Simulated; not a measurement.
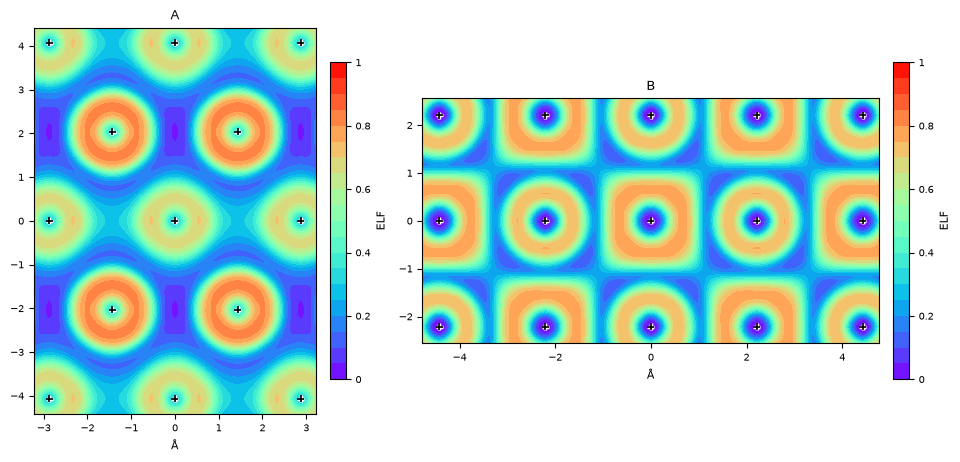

The ELF of 2 systems, each on a plane through atoms (crosses mark nuclei in the plane).

Level of theory: DFT r2SCAN, scalar-relativistic, plane waves, PAW.

System 1: IrO, the (11̄0) plane of the cell of the magnetic structure. Space group Pm-3m; started from the CsCl (B2) prototype, which need not be the ambient phase; computed pressure about −13 GPa in this cell; spin-polarised.

```xyz
4
Lattice="2.8757 0.0000 0.0000 0.0000 2.8757 0.0000 0.0000 0.0000 5.7514" Properties=species:S:1:pos:R:3 pbc="T T T"
Ir    0.0000    0.0000    0.0000
O     1.4379    1.4379    1.4379
Ir    0.0000    0.0000    2.8757
O     1.4379    1.4379    4.3136
```

System 2: Ta4C3, the (001) plane of the conventional cell. Space group I4/mmm; a cell that goes back to a database of computed crystals (as listed there, or changed since), not necessarily the ambient phase; not relaxed (largest force 1.2 eV/Å).

```yaml
crystal:
  lattice:
    - [0.00000, -4.42479, 0.00000]
    - [0.00000, 0.00000, -4.42479]
    - [17.69917, 0.00000, 0.00000]
  atoms:
    - { symbol: Ta, position: [0.00000, 0.00000, 0.75000] }
    - { symbol: Ta, position: [0.50000, 0.50000, 0.25000] }
    - { symbol: Ta, position: [0.00000, 0.00000, 0.50000] }
    - { symbol: Ta, position: [0.50000, 0.50000, 0.00000] }
    - { symbol: Ta, position: [0.00000, 0.50000, 0.87500] }
    - { symbol: Ta, position: [0.50000, 0.00000, 0.37500] }
    - { symbol: Ta, position: [0.00000, 0.50000, 0.12500] }
    - { symbol: Ta, position: [0.50000, 0.00000, 0.62500] }
    - { symbol: Ta, position: [0.00000, 0.50000, 0.37500] }
    - { symbol: Ta, position: [0.50000, 0.00000, 0.87500] }
    - { symbol: Ta, position: [0.00000, 0.50000, 0.62500] }
    - { symbol: Ta, position: [0.50000, 0.00000, 0.12500] }
    - { symbol: Ta, position: [0.00000, 0.00000, 0.00000] }
    - { symbol: Ta, position: [0.50000, 0.50000, 0.50000] }
    - { symbol: Ta, position: [0.00000, 0.00000, 0.25000] }
    - { symbol: Ta, position: [0.50000, 0.50000, 0.75000] }
    - { symbol: C, position: [0.00000, 0.00000, 0.87500] }
    - { symbol: C, position: [0.50000, 0.50000, 0.37500] }
    - { symbol: C, position: [0.00000, 0.00000, 0.12500] }
    - { symbol: C, position: [0.50000, 0.50000, 0.62500] }
    - { symbol: C, position: [0.00000, 0.50000, 0.75000] }
    - { symbol: C, position: [0.50000, 0.00000, 0.25000] }
    - { symbol: C, position: [0.00000, 0.50000, 0.50000] }
    - { symbol: C, position: [0.50000, 0.00000, 0.00000] }
    - { symbol: C, position: [0.00000, 0.50000, 0.00000] }
    - { symbol: C, position: [0.50000, 0.00000, 0.50000] }
    - { symbol: C, position: [0.00000, 0.50000, 0.25000] }
    - { symbol: C, position: [0.50000, 0.00000, 0.75000] }
```

Question: Which map belongs to which system?

Answer: Panel A is system 1, IrO: the plane holds Ir and O. Ir–O (2.49 Å): the ELF is about 0.15 at the midpoint: no shared electron pair shows on this line. Panel B is system 2, Ta4C3: the plane holds Ta and C. Ta–C (2.21 Å): the ELF peaks at about 0.75 in the valence shell of C, 0.7 Å from its nucleus, and is about 0.25 at the midpoint.

Of two timed runs behind this (r2SCAN single point; inputs of 4 to 14 atoms), the shorter took 1.9 min of wall time and the longer 2.5 min, on 1 to 2 threads of virtual AMD Turin (Zen 5). Launch command of the longer: `dft run input.yaml --threads 1 --pin off --max-ram 2560MiB --backend cpu --events-out ev --progress --plain --runs-dir out`. The hosts were shared, so the times are rough. The program was a development build.
